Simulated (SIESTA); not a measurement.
# Energy of CaF$_{2}$ along an even scaling of the cell

System: CaF$_{2}$ (3 atoms in the cell).
Method: Kohn-Sham DFT of a periodic cell, PBEsol, PseudoDojo 0.4 standard, converted to PSML, no spin polarisation (SIESTA 5.4.2).

The 7 runs differ only in the geometry, by an even scaling of the cell at fixed fractional positions. The structure derives from an entry of the Crystallography Open Database.

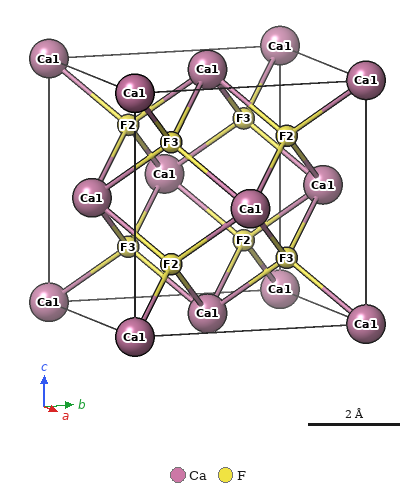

Figure 1. The structure of run 4 (ball-and-stick view of the cell 4 times as large as that of the calculation, set on its symmetry axes, seen slightly off an axis; atoms are numbered from 1 in the order of the input). An atom can appear more than once, as a periodic image.

## Input of run 4
```
SystemName                      Fluorite
SystemLabel                     CaF2
NumberOfSpecies                 2
NumberOfAtoms                   3
%block ChemicalSpeciesLabel
  1  20 Ca
  2   9 F
%endblock ChemicalSpeciesLabel

LatticeConstant                 1.0 Ang
%block LatticeVectors
     0.0000000000     2.7310000000     2.7310000000
     2.7310000000     0.0000000000     2.7310000000
     2.7310000000     2.7310000000     0.0000000000
%endblock LatticeVectors
AtomicCoordinatesFormat         Fractional
%block AtomicCoordinatesAndAtomicSpecies
     0.0000000000     0.0000000000     0.0000000000  1  Ca
     0.7500000000     0.7500000000     0.7500000000  2  F
     0.2500000000     0.2500000000     0.2500000000  2  F
%endblock AtomicCoordinatesAndAtomicSpecies

%block kgrid.MonkhorstPack
    8   0   0  0.0
    0   8   0  0.0
    0   0   8  0.0
%endblock kgrid.MonkhorstPack
XC.Functional                   GGA
XC.Authors                      PBEsol
PAO.BasisSize                   DZP
PAO.EnergyShift                 0.003 Ry
Mesh.Cutoff                     800 Ry
OccupationFunction              FD
ElectronicTemperature           0.05 eV
MaxSCFIterations                120
SCF.MustConverge                false
SCF.Mixer.Method                Pulay
SCF.Mixer.Weight                0.25
SCF.Mixer.History               8
SCF.DM.Tolerance                5.0e-05
SCF.H.Tolerance                 1.0e-03 eV
WriteForces                     true
Charge.Mulliken                 end
%block PAO.Basis
  Ca 5
  n=3 0 2
    3.547 0.000
  n=4 0 2
    9.500 0.000
  n=3 1 2
    4.089 0.000
  n=4 1 1
    9.500
  n=3 2 1
    7.000
%endblock PAO.Basis
```

Command:
```bash
siesta CaF2.fdf > CaF2.out 2>&1
```

Run 6 differs from it as follows:
```diff
-     0.0000000000     2.7310000000     2.7310000000
-     2.7310000000     0.0000000000     2.7310000000
-     2.7310000000     2.7310000000     0.0000000000
+     0.0000000000     2.7669383318     2.7669383318
+     2.7669383318     0.0000000000     2.7669383318
+     2.7669383318     2.7669383318     0.0000000000
```

## Results, with one run withheld

```csv
run,volume per atom (Å³),"free energy per atom, from the lowest run given (meV)",pressure (GPa),gap on the mesh (eV)
1,12.764,6.57,3.92,7.52
2,13.036,1.65,1.93,7.39
3,13.308,0.00,−0.01,7.27
4,13.579,1.67,−1.85,7.15
5,13.851,6.05,−3.29,7.03
6,14.122,?,?,?
7,14.394,21.81,−5.93,6.81
```

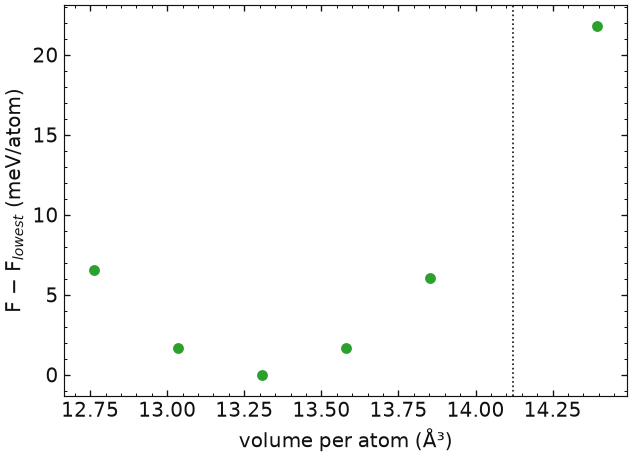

Figure 2. Free energy per atom of the runs given; the dotted line marks run 6.

Estimate the energy of run 6 from the others.

A cubic polynomial in V^(−2/3) (the Birch–Murnaghan form), fitted to the 6 runs given, misses them by at most 0.07 meV per atom. With x = V^(−2/3) − 0.17663 Å⁻², it reads F = 0.6838 − 803.19 x + 2.6186e+05 x² + 5.7605e+05 x³ (meV per atom). At run 6 it gives 12.82 meV per atom, and the run itself gives 12.78. The slope of the fit gives a pressure −dF/dV of −4.68 GPa there, and the run prints −4.67 GPa. The fit has its minimum at 13.298 Å³ per atom, where V d²F/dV² gives 89.9 GPa: the bulk modulus at this level, since symmetry fixes the shape and the positions. The gap on the mesh goes, without turning, from 7.52 eV in run 1 to 6.81 eV in run 7; run 6 has 6.92 eV. These are gaps of this functional on this mesh, which can miss the band edges; they aren't the measured gap.

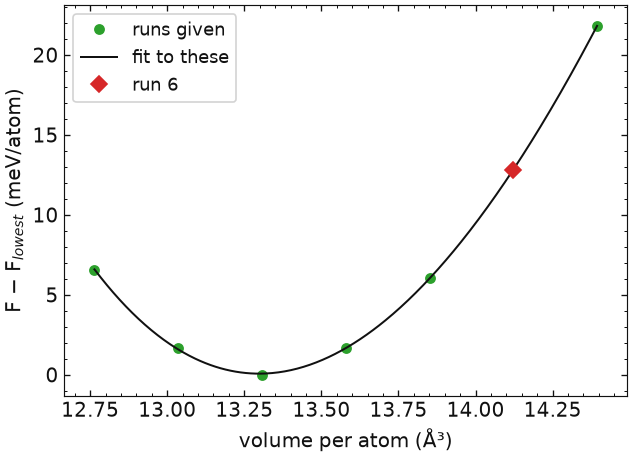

Figure 3. The fit and the withheld run.

## Some lines of the output (run 6)
```
[...]
outcell: Cell volume (Ang**3)        :     42.3671
stepf: Fermi-Dirac step function
siesta: Etot    =     -2393.795961
siesta: FreeEng =     -2393.795961
        iscf     Eharris(eV)        E_KS(eV)     FreeEng(eV)     dDmax    Ef(eV) dHmax(eV)
siesta: E_KS(eV) =            -2394.8697
siesta: E_KS - E_eggbox =     -2394.8697
siesta: Etot    =     -2394.869681
siesta: FreeEng =     -2394.869681
siesta:         Fermi =      -8.330541
siesta: Cell volume =         42.367070 Ang**3
    Orbital volume contribution        =           2.371777 eV
```

Notes: Points of doubt noted for this run: mulliken charges of long orbitals. With a small basis of atomic orbitals these values can differ much from converged plane-wave results.

Cost: 7 timed runs behind this (PBEsol single point; inputs of 3 atoms) took 36 to 46 s of wall time each (median 42 s), on one thread of Intel Xeon Platinum 8488C (Sapphire Rapids). Launch command of the longest: `siesta < CaF2.fdf > CaF2.out 2>&1`. The hosts were shared, so the times are rough.
